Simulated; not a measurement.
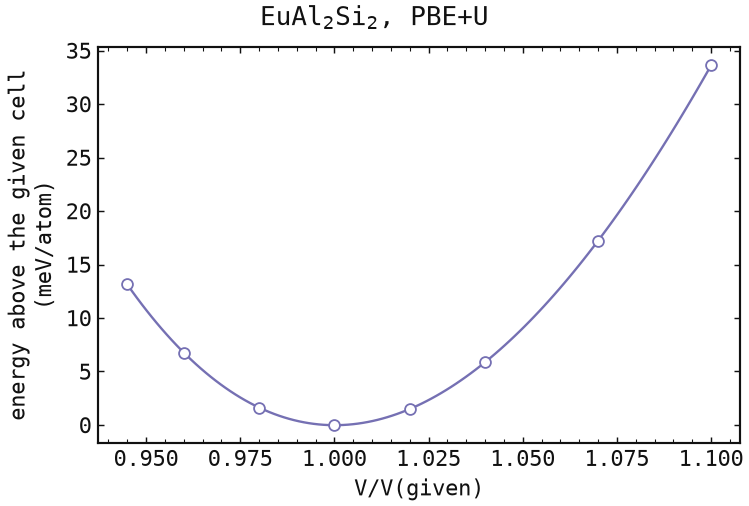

The figure shows the energy above the given cell against V/V(given) for EuAl₂Si₂, space group P-3m1 (No. 164).

Structure:
```
CELL_PARAMETERS angstrom
4.19959 0.00000 0.00000
-2.09980 3.63695 0.00000
0.00000 0.00000 7.22132
ATOMIC_POSITIONS crystal
Eu 0.00000 0.00000 0.00000
Al 0.33333 0.66667 0.63015
Al 0.66667 0.33333 0.36985
Si 0.33333 0.66667 0.27038
Si 0.66667 0.33333 0.72962
```

How it was computed, with an electronic-structure code: plane-wave density functional theory, PAW datasets, Gaussian smearing 0.05 eV: equation of state, the given cell scaled in volume with shape and atoms relaxed at each volume (as far as symmetry leaves them free); third-order Birch-Murnaghan fit. Level: PBE, collinear spin. Hubbard U_eff: Eu 6 eV. The state reached is ferromagnetic.

- PAW set: soft_2
- wave cutoff: 420 eV
- k mesh: 8×8×4

V(given) is 22.06 Å³/atom.

This calculation gives: equilibrium volume 22.06 Å³/atom and bulk modulus 57.3 GPa.

Now the level changes from PBE, Hubbard U_eff: Eu 6 eV to r2SCAN, each curve being scaled from that level's own relaxed cell. The second calculation uses wave cutoff 500.0 eV. Predict the effect.

The equilibrium volume falls from 22.06 to 21.42 Å³/atom (−2.9 %) and the bulk modulus rises from 57.3 to 65.1 GPa (+14 %).

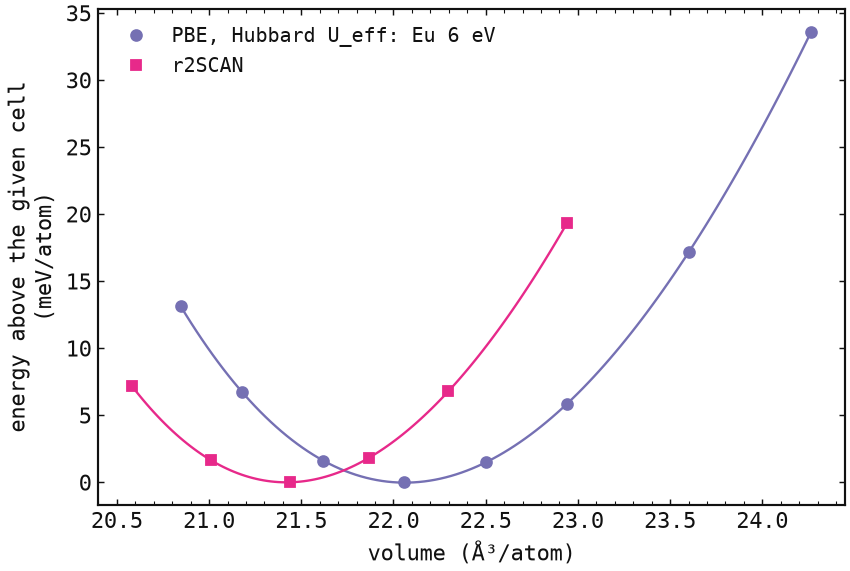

The two results together.

For PBE, Hubbard U_eff: Eu 6 eV, limits of the calculation: filled bands differ between k-points; not tested for a lower state; state of the open shells carried from another run.

For r2SCAN, limits of the calculation: not tested for a lower state.

V0 and the bulk modulus come from third-order Birch–Murnaghan fits.

Time and hardware: 14 of the runs behind this (inputs of 5 atoms) took 14 to 56 s of wall time each (median 25 s), on 4 threads of Arm Neoverse V1 or Arm Neoverse V2. Among them: PBE+U fixed-volume relaxation (7 runs), 14 to 20 s each; r2SCAN fixed-volume relaxation (5 runs), 49 to 54 s each. Launch command: `dft run input.yaml --threads 4 --pin off --max-ram 7168MiB --backend cpu --events-out ev --progress --plain --runs-dir out`. This isn't a like-for-like benchmark. The hosts were shared, and the program was a development build.
